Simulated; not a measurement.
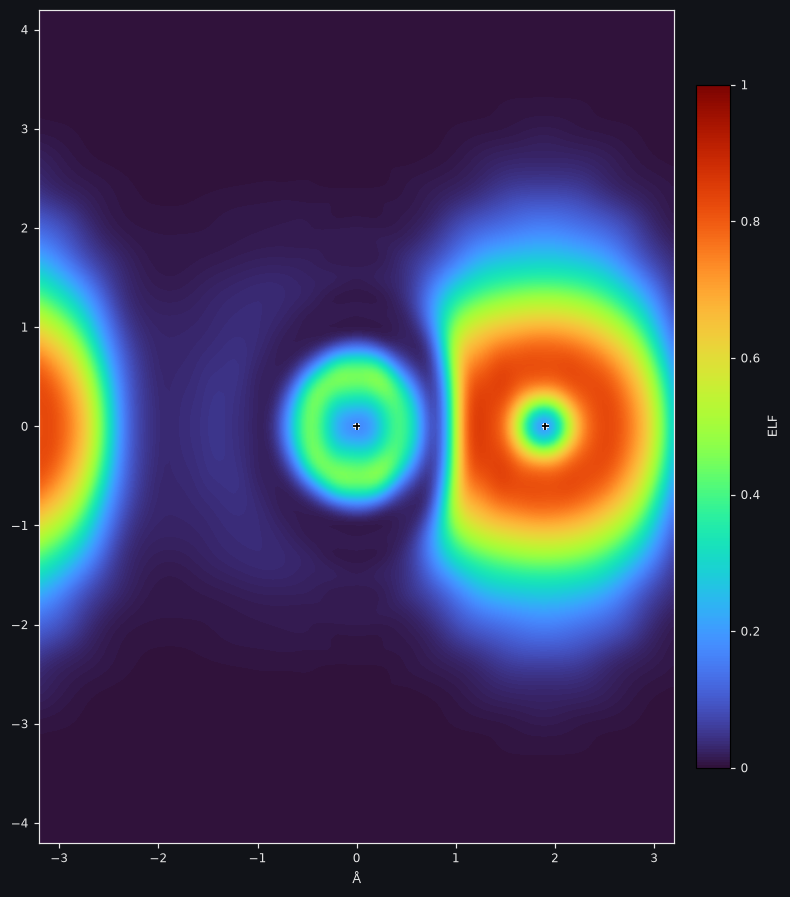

The electron localisation function on a plane through atoms (crosses mark nuclei in the plane).

Computed with an electronic-structure code, DFT PBE+D3(BJ), scalar-relativistic, plane waves, PAW.

Candidates:
A. MgO (slab), a = 3.29 Å, b = 3.29 Å, c = 28.00 Å, α = 90.00°, β = 90.00°, γ = 120.00°. 
B. Si, a = 5.42 Å, b = 5.42 Å, c = 5.42 Å, α = 90.00°, β = 90.00°, γ = 90.00°. Space group Fd-3m.
C. SiC, a = 4.35 Å, b = 4.35 Å, c = 4.35 Å, α = 90.00°, β = 90.00°, γ = 90.00°. Space group F-43m.

Q: Which candidate gave the map?

A: Candidate A: MgO on the (110) plane of the calculation cell, a cut from vacuum to vacuum, which holds Mg and O. Mg–O (1.90 Å): the ELF peaks at about 0.85 in the valence shell of O, 0.6 Å from its nucleus, and is about 0.35 at the midpoint (a largely ionic contact).

Cost: 3 timed runs behind this (PBE+D3(BJ) cell relaxation; inputs of 2 atoms) took 2.2 to 45 s of wall time each, on 1 to 2 threads of various AMD EPYC and Intel Xeon processors. The hosts were shared, and the program was a development build.
